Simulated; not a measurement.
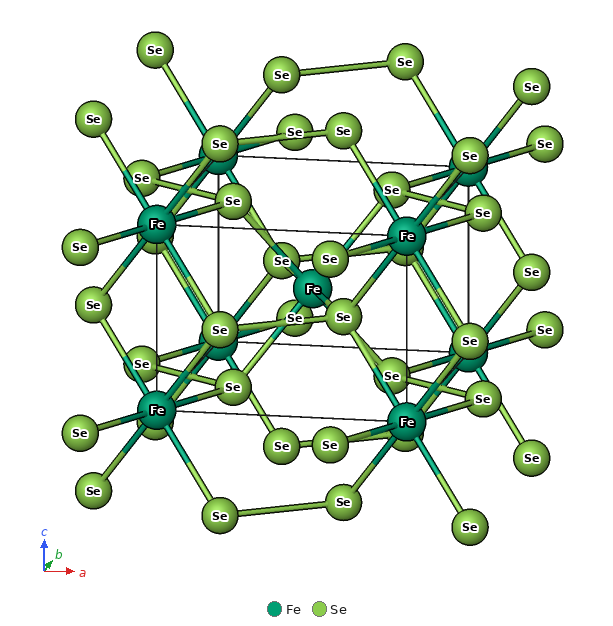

An orthographic ball-and-stick view of the structure, slightly off an axis. The wireframe shows the conventional unit cell. Some atoms of the next cells are drawn as well.

Chemical formula FeSe2. The structure has Pnnm (No. 58) symmetry and a primitive orthorhombic lattice. The cell holds 6 atoms (2 Fe, 4 Se), Z = 2. The Fe atoms are each bonded to six Se in a distorted octahedral arrangement. Se sits among three Fe and one Se in a distorted tetrahedral arrangement. The bonds build a three-dimensional framework.

The structure was taken from a measured structure from the Crystallography Open Database. Earlier steps of the study, as a rule a relaxation of our own, may have changed the cell and positions, so they can lie some per cent off the listed ones. It was set up as input for a calculation with the program.

A run of the r2SCAN single point behind this (6 atoms in its input) was stopped at its time limit after 8.2 min of wall time on one thread of Arm Neoverse V2, with a peak memory of 1.6 GiB. The host was shared, and the program was a development build.
